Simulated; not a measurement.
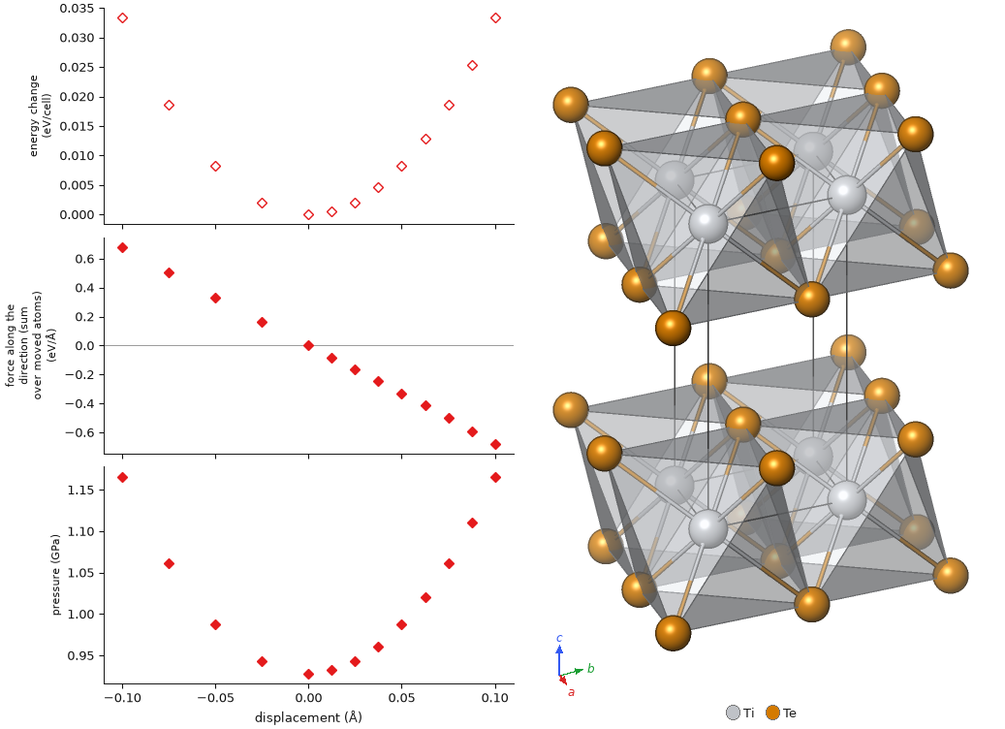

The figure shows the energy change, force along the direction (sum over moved atoms) and pressure against displacement for TiTe₂, space group P-3m1 (No. 164). The cell is drawn beside the plot.

Structure:
```
CELL_PARAMETERS angstrom
3.77700 0.00000 0.00000
-1.88850 3.27098 0.00000
0.00000 0.00000 6.49800
ATOMIC_POSITIONS crystal
Ti 0.00000 0.00000 0.00000
Te 0.66667 0.33333 0.26280
Te 0.33333 0.66667 0.73720
```

Calculation: all atoms of one element of a crystal moved along a line, all else fixed, by plane-wave density functional theory with PAW datasets, free energies less that of the undisturbed cell, pressure positive in compression; scalar-relativistic. Level: PBE, no spin polarisation.

```tsv
setting	value
wave cutoff	420 eV
k mesh	12×12×8
occupations	Gaussian
smearing width	0.15 eV
k shift	(0, 0, 0) (mesh steps)
start	as given
moved element	Ti
direction	(0, -0.7873, 0.6166) (Cartesian unit vector)
```

The points at displacement −0.075, −0.025, 0.05 and 0.1 follow from computed ones by symmetry.

Question: Where is the energy change lowest, and are there other minima?

Answer: The lowest computed point is at displacement 0.0000 Å (0.0000 eV/cell), and no other minimum shows.

Question: Read off the course of the force along the direction (sum over moved atoms).

Answer: It falls from 0.68 eV/Å at displacement −0.1000 Å to −0.68 eV/Å at 0.1000 Å, and changes sign near 0.000 Å.

Question: How does the pressure vary with displacement?

Answer: It goes from 1.166 GPa at displacement −0.1000 Å to 1.166 GPa at 0.1000 Å, not monotonically, with a low of 0.928 GPa at 0.0000 Å.

Keep in mind: reference crystal is not relaxed.

Cost: 9 of the runs behind this (PBE single point; inputs of 3 atoms) took 16 to 64 s of wall time each (median 42 s), on one thread of Arm Neoverse V2 or virtual AMD Turin (Zen 5). Launch command: `dft run input.yaml --threads 1 --pin off --max-ram 2560MiB --backend cpu --events-out ev --progress --plain --runs-dir out`. The hosts were shared, so the times are rough. The program was a development build.
